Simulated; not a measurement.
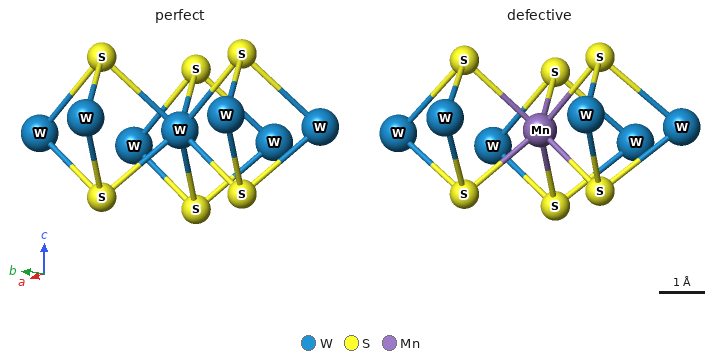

Left: perfect WS$_{2}$. Right: the same region with one point defect, after relaxing the atoms in a supercell of 42 sites. Style: ball-and-stick. Shown: the atoms within 3.3 Å of one point, from a free direction.

Method: DFT PBE, scalar-relativistic, plane waves, PAW. Settings: plane-wave cutoff 420 eV; k-point mesh 2 × 2 × 2; occupations gaussian; smearing width 0.01 eV; collinear spin. The cell is small and the k-mesh coarse, so the numbers are rough. A uniform background neutralises the charged cell. The axes drawn are those of the host's conventional cell.

**Which defect is it?**

A tungsten atom is replaced by manganese.

The charge state of the cell is −1.

**How does the lattice respond?**

In the host the W atom has 6 S at 2.42 Å; the Mn atom ends with 6 S at 2.33 Å. Of the host's atoms, a sulfur atom moves furthest from its site, by 0.09 Å.

Wall-clock times with 42 atoms in the input, where recorded: PBE single point, 21 s; PBE relaxation, 4.7 min. They ran on 4 threads of Arm Neoverse V1. The times give a sense of scale, and aren't a controlled comparison. The machines were shared, so the times are rough. The program was a development build.
